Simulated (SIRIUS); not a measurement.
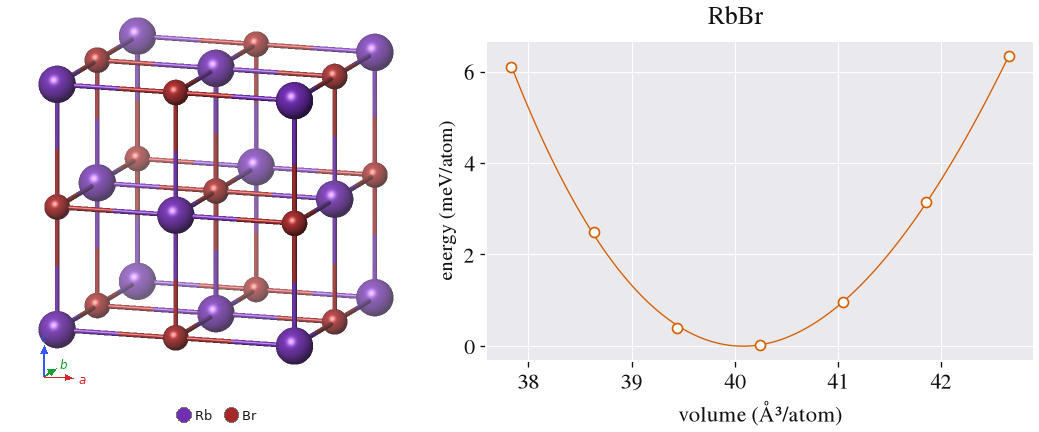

The picture above shows the energy against volume for RbBr, space group Fm-3m (No. 225). The conventional cell is drawn beside the plot.

The given structure:
```cif
data_structure
_symmetry_space_group_name_H-M 'P 1'
_symmetry_Int_Tables_number 1
_cell_length_a 4.8465
_cell_length_b 4.8465
_cell_length_c 4.8465
_cell_angle_alpha 60.000
_cell_angle_beta 60.000
_cell_angle_gamma 60.000
_cell_volume 80.50
loop_
_atom_site_label
_atom_site_type_symbol
_atom_site_fract_x
_atom_site_fract_y
_atom_site_fract_z
_atom_site_occupancy
Rb1 Rb 0.00000 0.00000 0.00000 1
Br1 Br 0.50000 0.50000 0.50000 1
```

Calculation (SIRIUS 7.12.0): all-electron LAPW DFT, no spin polarisation; energies at scaled volumes of the given cell, shape and fractions fixed, counted from the fit's minimum, third-order Birch-Murnaghan fit. Level: PBEsol.

```tsv
setting	value
k mesh	7×7×7
occupations	Fermi–Dirac
smearing width	0.05 eV
potentials	all electron FP LAPW
program settings	basis apw+lo standard, gk cutoff 3.5 1/bohr, pw cutoff 20 1/bohr
```

This calculation gives: equilibrium volume 40.08 Å³/atom and bulk modulus 13.9 GPa.

Now Br is replaced by Cl on all its sites, which gives RbCl in the same structure. What happens?

The equilibrium volume falls from 40.08 to 35.01 Å³/atom (−13 %) and the bulk modulus rises from 13.9 to 16.3 GPa (+17 %).

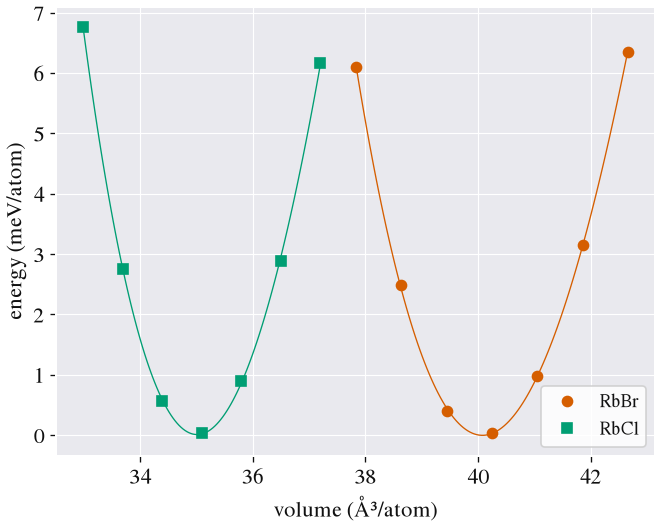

The two results together.

V0 and the bulk modulus come from third-order Birch–Murnaghan fits.

Run times: of two timed runs behind this (PBEsol equation of state; inputs of 2 atoms), the shorter needed 6.1 min of wall time and the longer 6.7 min, on one thread of Arm Neoverse V1 or Arm Neoverse V2. The hosts were shared with other jobs, which can slow a run.
